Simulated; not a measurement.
**Nudged elastic band, with input and output: Al$_{27}$H (part 3 of 3)**

Continued. System: Al$_{27}$H (defect cell, 28 atoms in the cell). Method: DFT PBE, scalar-relativistic, plane waves, PAW, no spin polarisation; cutoff 420 eV, 3×3×3 k-mesh, Gaussian smearing of 0.1 eV. The structure derives from a Materials Project entry. It belongs to a series of runs on one base structure; here: climbing-image band for the jump of H by 2.86 A.

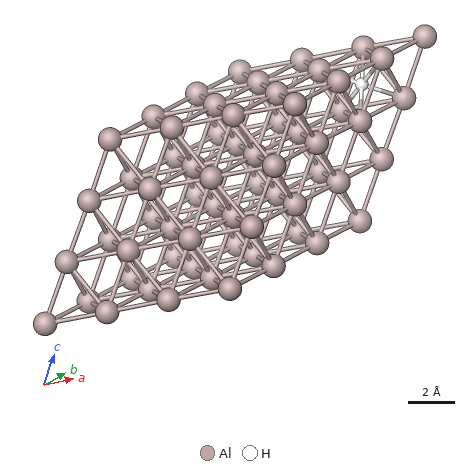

**Figure 1.** The input geometry (ball-and-stick view of the cell of the calculation, seen at an oblique angle).

### The last band as extended XYZ, continued
```
28
Lattice="-6.0624 -6.0624 0.0000 -6.0624 0.0000 -6.0624 0.0000 -6.0624 -6.0624" Properties=species:S:1:pos:R:3:forces:R:3 image=1 energy=-14526.90006
Al   -8.0747   -8.0839   -8.0839   -0.0041   0.0023   0.0023
Al   -6.0527   -6.0633   -8.0977    0.0035   0.0071   0.0039
Al   -4.0416   -4.0642   -7.9721    0.0000   0.0290  -0.0242
Al   -6.0527   -8.0977   -6.0633    0.0035   0.0039   0.0071
Al   -4.0416   -6.0691   -6.0691    0.0000   0.0059   0.0059
Al   -1.9996   -4.0456   -6.0572   -0.0035   0.0054   0.0014
Al   -4.0416   -7.9722   -4.0642    0.0000  -0.0244   0.0292
Al   -1.9996   -6.0572   -4.0456   -0.0035   0.0014   0.0054
Al   -0.0066   -4.0394   -4.0394   -0.0030   0.0057   0.0057
Al   -8.0849   -6.0719   -6.0719   -0.0007   0.0063   0.0063
Al   -6.0837   -4.0456   -6.0572    0.0035   0.0054   0.0014
Al   -4.0416   -2.0131   -6.0676    0.0000   0.0060   0.0069
Al   -6.0837   -6.0572   -4.0456    0.0035   0.0014   0.0054
Al   -4.0416   -4.0489   -4.0489    0.0000   0.0064   0.0064
Al   -2.0170   -2.0195   -4.0454    0.0028   0.0043   0.0062
Al   -4.0416   -6.0677   -2.0131    0.0000   0.0069   0.0060
Al   -2.0170   -4.0454   -2.0195    0.0028   0.0062   0.0042
Al   -0.0086   -2.0215   -2.0215    0.0041   0.0023   0.0023
Al   -8.0767   -4.0394   -4.0394    0.0031   0.0057   0.0057
Al   -6.0663   -2.0195   -4.0454   -0.0028   0.0042   0.0062
Al   -4.0416   -0.0232   -4.0447    0.0000  -0.0035   0.0037
Al   -6.0663   -4.0454   -2.0195   -0.0028   0.0062   0.0042
Al   -4.0416   -2.0240   -2.0240    0.0000   0.0033   0.0032
Al   -2.0305   -0.0009   -2.0353   -0.0035   0.0071   0.0038
Al   -4.0416   -4.0447   -0.0232    0.0000   0.0037  -0.0034
Al   -2.0305   -2.0353   -0.0009   -0.0035   0.0039   0.0071
Al    0.0017   -0.0095   -0.0095    0.0007   0.0063   0.0063
H   -10.1045   -9.7654   -9.7652   -0.0001  -0.1184  -0.1187
28
Lattice="-6.0624 -6.0624 0.0000 -6.0624 0.0000 -6.0624 0.0000 -6.0624 -6.0624" Properties=species:S:1:pos:R:3:forces:R:3 image=2 energy=-14526.77157
Al   -8.0645   -8.0806   -8.0806   -0.0022   0.0044   0.0043
Al   -6.0648   -6.0721   -8.0972    0.0132   0.0142   0.0007
Al   -4.0416   -4.1411   -7.8955    0.0002   0.0427   0.0312
Al   -6.0648   -8.0972   -6.0721    0.0133   0.0007   0.0143
Al   -4.0416   -6.0715   -6.0715    0.0000   0.0042   0.0042
Al   -1.9909   -4.0445   -6.0485    0.0042   0.0054   0.0069
Al   -4.0416   -7.8955   -4.1411    0.0003   0.0308   0.0430
Al   -1.9909   -6.0485   -4.0445    0.0042   0.0068   0.0054
Al    0.0065   -4.0341   -4.0342    0.0152   0.0191   0.0191
Al   -8.0824   -6.0758   -6.0758    0.0019   0.0008   0.0008
Al   -6.0924   -4.0445   -6.0485   -0.0042   0.0054   0.0068
Al   -4.0416   -2.0216   -6.0781    0.0000   0.0056   0.0042
Al   -6.0924   -6.0485   -4.0445   -0.0042   0.0068   0.0054
Al   -4.0416   -4.0474   -4.0474    0.0000   0.0078   0.0078
Al   -2.0206   -2.0207   -4.0479    0.0051   0.0055   0.0073
Al   -4.0416   -6.0781   -2.0217    0.0000   0.0042   0.0056
Al   -2.0206   -4.0479   -2.0207    0.0051   0.0073   0.0055
Al   -0.0188   -2.0181   -2.0181    0.0020   0.0045   0.0045
Al   -8.0897   -4.0341   -4.0341   -0.0150   0.0192   0.0191
Al   -6.0626   -2.0207   -4.0479   -0.0051   0.0055   0.0073
Al   -4.0416   -0.0038   -4.0395    0.0000  -0.0095   0.0071
Al   -6.0626   -4.0479   -2.0207   -0.0051   0.0073   0.0055
Al   -4.0416   -2.0293   -2.0293    0.0000  -0.0055  -0.0056
Al   -2.0185   -0.0097   -2.0347   -0.0132   0.0142   0.0007
Al   -4.0416   -4.0395   -0.0038    0.0000   0.0071  -0.0095
Al   -2.0184   -2.0347   -0.0097   -0.0132   0.0007   0.0142
Al   -0.0009   -0.0133   -0.0134   -0.0018   0.0008   0.0008
H   -10.1046   -9.4331   -9.4330   -0.0007  -0.2161  -0.2166
28
Lattice="-6.0624 -6.0624 0.0000 -6.0624 0.0000 -6.0624 0.0000 -6.0624 -6.0624" Properties=species:S:1:pos:R:3:forces:R:3 image=3 energy=-14526.67395
Al   -8.0758   -8.0867   -8.0867   -0.0084  -0.0073  -0.0073
Al   -6.0829   -6.0772   -8.0886    0.0023   0.0031  -0.0024
Al   -4.0416   -4.2190   -7.9058    0.0002  -0.0313   0.0312
Al   -6.0829   -8.0885   -6.0772    0.0023  -0.0025   0.0031
Al   -4.0416   -6.0624   -6.0624    0.0000   0.0000   0.0000
Al   -2.0004   -4.0363   -6.0476   -0.0023   0.0025  -0.0030
Al   -4.0416   -7.9058   -4.2190    0.0002   0.0314  -0.0314
Al   -2.0004   -6.0476   -4.0363   -0.0023  -0.0031   0.0024
Al   -0.0074   -4.0382   -4.0382    0.0084   0.0073   0.0073
Al   -8.0834   -6.0624   -6.0624    0.0015   0.0000   0.0000
Al   -6.0829   -4.0363   -6.0476    0.0024   0.0025  -0.0031
Al   -4.0416   -2.0281   -6.0771    0.0000  -0.0056   0.0019
Al   -6.0829   -6.0476   -4.0363    0.0023  -0.0031   0.0025
Al   -4.0416   -4.0387   -4.0387    0.0000   0.0072   0.0072
Al   -2.0227   -2.0169   -4.0455    0.0059   0.0017  -0.0017
Al   -4.0416   -6.0771   -2.0281    0.0000   0.0019  -0.0056
Al   -2.0227   -4.0455   -2.0170    0.0059  -0.0017   0.0017
Al   -0.0074   -2.0242   -2.0242    0.0084  -0.0073  -0.0073
Al   -8.0758   -4.0382   -4.0382   -0.0084   0.0074   0.0073
Al   -6.0605   -2.0169   -4.0455   -0.0059   0.0017  -0.0017
Al   -4.0416    0.0147   -4.0344    0.0000  -0.0019   0.0056
Al   -6.0605   -4.0455   -2.0170   -0.0059  -0.0017   0.0017
Al   -4.0416   -2.0237   -2.0237    0.0000  -0.0072  -0.0072
Al   -2.0004   -0.0148   -2.0261   -0.0023   0.0031  -0.0025
Al   -4.0416   -4.0343    0.0147    0.0000   0.0056  -0.0019
Al   -2.0004   -2.0261   -0.0148   -0.0023  -0.0024   0.0030
Al    0.0001    0.0000    0.0000   -0.0015   0.0000   0.0000
H   -10.1043   -9.0936   -9.0937   -0.0005  -0.0002   0.0002
28
Lattice="-6.0624 -6.0624 0.0000 -6.0624 0.0000 -6.0624 0.0000 -6.0624 -6.0624" Properties=species:S:1:pos:R:3:forces:R:3 image=4 energy=-14526.77161
Al   -8.0897   -8.0907   -8.0907   -0.0151  -0.0191  -0.0191
Al   -6.0924   -6.0763   -8.0804   -0.0042  -0.0068  -0.0054
Al   -4.0416   -4.2293   -7.9838    0.0001  -0.0306  -0.0430
Al   -6.0924   -8.0804   -6.0763   -0.0042  -0.0054  -0.0069
Al   -4.0416   -6.0533   -6.0533    0.0000  -0.0042  -0.0042
Al   -2.0185   -4.0277   -6.0528   -0.0133  -0.0006  -0.0143
Al   -4.0416   -7.9838   -4.2294    0.0001  -0.0426  -0.0312
Al   -2.0185   -6.0527   -4.0277   -0.0133  -0.0143  -0.0007
Al   -0.0188   -4.0443   -4.0443    0.0021  -0.0044  -0.0044
Al   -8.0824   -6.0491   -6.0491    0.0018  -0.0008  -0.0008
Al   -6.0648   -4.0277   -6.0528    0.0133  -0.0007  -0.0143
Al   -4.0416   -2.0229   -6.0586    0.0000  -0.0071   0.0094
Al   -6.0648   -6.0527   -4.0277    0.0133  -0.0143  -0.0007
Al   -4.0416   -4.0331   -4.0331    0.0000   0.0055   0.0056
Al   -2.0206   -2.0146   -4.0418    0.0051  -0.0073  -0.0055
Al   -4.0416   -6.0586   -2.0229    0.0000   0.0094  -0.0071
Al   -2.0206   -4.0417   -2.0146    0.0051  -0.0055  -0.0073
Al    0.0065   -2.0283   -2.0283    0.0151  -0.0191  -0.0191
Al   -8.0645   -4.0443   -4.0443   -0.0021  -0.0044  -0.0044
Al   -6.0626   -2.0146   -4.0418   -0.0051  -0.0073  -0.0055
Al   -4.0416    0.0157   -4.0408    0.0000  -0.0043  -0.0056
Al   -6.0626   -4.0417   -2.0146   -0.0051  -0.0055  -0.0073
Al   -4.0416   -2.0150   -2.0150    0.0000  -0.0079  -0.0078
Al   -1.9909   -0.0139   -2.0179    0.0042  -0.0068  -0.0054
Al   -4.0416   -4.0408    0.0156    0.0000  -0.0056  -0.0042
Al   -1.9909   -2.0179   -0.0139    0.0042  -0.0054  -0.0069
Al   -0.0009    0.0134    0.0134   -0.0019  -0.0008  -0.0008
H   -10.1041   -8.7540   -8.7542    0.0000   0.2158   0.2169
28
Lattice="-6.0624 -6.0624 0.0000 -6.0624 0.0000 -6.0624 0.0000 -6.0624 -6.0624" Properties=species:S:1:pos:R:3:forces:R:3 image=5 energy=-14526.90011
Al   -8.0766   -8.0854   -8.0855    0.0031  -0.0057  -0.0057
Al   -6.0837   -6.0676   -8.0792    0.0035  -0.0014  -0.0054
Al   -4.0416   -4.1526   -8.0607    0.0000   0.0244  -0.0291
Al   -6.0837   -8.0792   -6.0677    0.0035  -0.0054  -0.0014
Al   -4.0416   -6.0558   -6.0558    0.0000  -0.0059  -0.0059
Al   -2.0305   -4.0271   -6.0615   -0.0035  -0.0038  -0.0071
Al   -4.0416   -8.0607   -4.1527    0.0000  -0.0290   0.0242
Al   -2.0305   -6.0615   -4.0271   -0.0035  -0.0071  -0.0039
Al   -0.0085   -4.0409   -4.0409    0.0041  -0.0023  -0.0023
Al   -8.0849   -6.0529   -6.0529   -0.0007  -0.0063  -0.0063
Al   -6.0527   -4.0271   -6.0615    0.0035  -0.0038  -0.0071
Al   -4.0416   -2.0177   -6.0392    0.0000  -0.0037   0.0034
Al   -6.0527   -6.0615   -4.0271    0.0035  -0.0071  -0.0039
Al   -4.0416   -4.0384   -4.0385    0.0000  -0.0033  -0.0032
Al   -2.0170   -2.0170   -4.0430    0.0028  -0.0062  -0.0042
Al   -4.0416   -6.0392   -2.0178    0.0000   0.0035  -0.0037
Al   -2.0170   -4.0429   -2.0170    0.0028  -0.0043  -0.0062
Al   -0.0066   -2.0230   -2.0231   -0.0031  -0.0057  -0.0057
Al   -8.0747   -4.0409   -4.0409   -0.0041  -0.0023  -0.0023
Al   -6.0663   -2.0170   -4.0430   -0.0028  -0.0062  -0.0042
Al   -4.0416    0.0052   -4.0493    0.0000  -0.0069  -0.0060
Al   -6.0663   -4.0429   -2.0170   -0.0028  -0.0043  -0.0062
Al   -4.0416   -2.0135   -2.0135    0.0000  -0.0064  -0.0064
Al   -1.9996   -0.0052   -2.0168   -0.0035  -0.0014  -0.0054
Al   -4.0416   -4.0493    0.0052    0.0000  -0.0060  -0.0069
Al   -1.9996   -2.0168   -0.0052   -0.0035  -0.0054  -0.0014
Al    0.0017    0.0095    0.0095    0.0007  -0.0063  -0.0063
H   -10.1039   -8.4216   -8.4220    0.0000   0.1182   0.1187
28
Lattice="-6.0624 -6.0624 0.0000 -6.0624 0.0000 -6.0624 0.0000 -6.0624 -6.0624" Properties=species:S:1:pos:R:3:forces:R:3 image=6 energy=-14526.94296
Al   -8.0520   -8.0833   -8.0833    0.0005   0.0000   0.0000
Al   -6.0676   -6.0573   -8.0831    0.0003   0.0001  -0.0002
Al   -4.0416   -4.0727   -8.0833    0.0001  -0.0008   0.0008
Al   -6.0676   -8.0832   -6.0573    0.0003  -0.0001   0.0002
Al   -4.0416   -6.0572   -6.0572    0.0000  -0.0003  -0.0001
Al   -2.0274   -4.0349   -6.0690    0.0000  -0.0002  -0.0003
Al   -4.0416   -8.0833   -4.0724    0.0001   0.0007  -0.0023
Al   -2.0274   -6.0690   -4.0348   -0.0001  -0.0003  -0.0003
Al    0.0068   -4.0347   -4.0347   -0.0006  -0.0009  -0.0010
Al   -8.0901   -6.0692   -6.0692    0.0007   0.0006   0.0006
Al   -6.0558   -4.0349   -6.0690    0.0000  -0.0002  -0.0004
Al   -4.0416   -2.0209   -6.0322   -0.0001  -0.0004   0.0031
Al   -6.0558   -6.0690   -4.0348   -0.0001  -0.0003  -0.0003
Al   -4.0416   -4.0467   -4.0468    0.0000   0.0002   0.0001
Al   -2.0158   -2.0207   -4.0469    0.0001  -0.0002   0.0001
Al   -4.0416   -6.0317   -2.0209   -0.0001   0.0018  -0.0004
Al   -2.0158   -4.0468   -2.0207    0.0000   0.0002  -0.0003
Al   -0.0313   -2.0208   -2.0209   -0.0002   0.0001   0.0003
Al   -8.0900   -4.0348   -4.0347    0.0003  -0.0007  -0.0008
Al   -6.0674   -2.0207   -4.0469    0.0001  -0.0002   0.0001
Al   -4.0416    0.0050   -4.0469    0.0000   0.0004   0.0000
Al   -6.0675   -4.0468   -2.0207    0.0001   0.0002  -0.0003
Al   -4.0416   -2.0208   -2.0208    0.0000   0.0000   0.0001
Al   -2.0157    0.0052   -2.0207   -0.0003   0.0000  -0.0002
Al   -4.0416   -4.0468    0.0051    0.0000   0.0002   0.0005
Al   -2.0157   -2.0207    0.0052   -0.0003  -0.0001   0.0001
Al    0.0068   -0.0067   -0.0067   -0.0006   0.0004   0.0003
H   -10.1039   -8.0830   -8.0845   -0.0001  -0.0002   0.0003
```

### Summary

- outcome: converged
- highest image above the start: 0.269 eV
- highest image above the end: 0.269 eV
- electrons treated: 82
- hardware: 4 threads of Arm Neoverse N1, 90 GiB of memory available, shared host
- wall time: 9.1 min (CPU time 25 min)
- peak memory: 2.7 GiB

The order of the saddle point was not checked.
